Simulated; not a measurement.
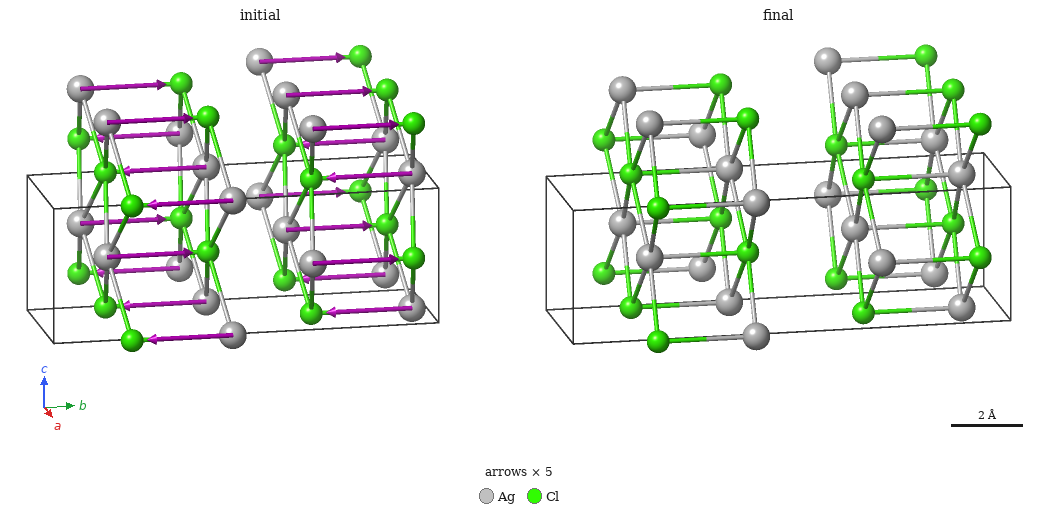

The structure of a crystal of AgCl (built on the database structure type) before (left) and after (right) a relaxation, at one scale. The purple arrows give the displacements (the part carried along by the change of the cell is left out), magnified 5 times.

A ball-and-stick model of the conventional cell (2 times the calculation's cell), repeated 2 × 1 × 2 with one cell outlined, seen slightly off an axis. Lengths and directions refer to the drawn axes.

These are results of DFT, HSE06, plane waves, PAW, not measurements. (plane-wave cutoff 420 eV; k-point mesh 4 × 4 × 4; occupations fermi dirac; smearing width 0.02 eV; no spin polarisation; cell and atoms relaxed; force threshold 0.005 eV/Å)

Describe what moved and what it gained.

The run was cut off at its time limit before it had confirmed the relaxation, so the last structure need not be the relaxed one. After 8 geometry steps the energy has fallen by 14.0 meV per atom. The largest force component goes from 0.1 to 0.00089 eV/Å. Pressure: 1.44 GPa at the start and −0.03 GPa at the end. The largest moves relative to the cell, 0.50 Å, are those of Ag atoms. Largest moves by element: Ag 0.50 Å, Cl 0.02 Å. Cell: a 3.726 → 3.786 Å (+1.6 %), b 11.112 → 12.637 Å (+13.7 %), c 3.942 → 3.908 Å (−0.9 %). Volume +14.5 %. Near-neighbour distances that change, for instance: Ag–Cl 2.908 → 2.833 Å, Ag–Cl 2.732 → 2.724 Å. Bond angles that change, for instance: Ag–Cl–Ag 97.0° → 86.9°, Cl–Ag–Cl 83.0° → 93.1°, Cl–Ag–Cl 166.0° → 173.9°. The space group stays Cmcm (No. 63). Cost: 4.7 min on 2 threads of Arm Neoverse V2, with other jobs on the host, peak memory 1.4 GiB.
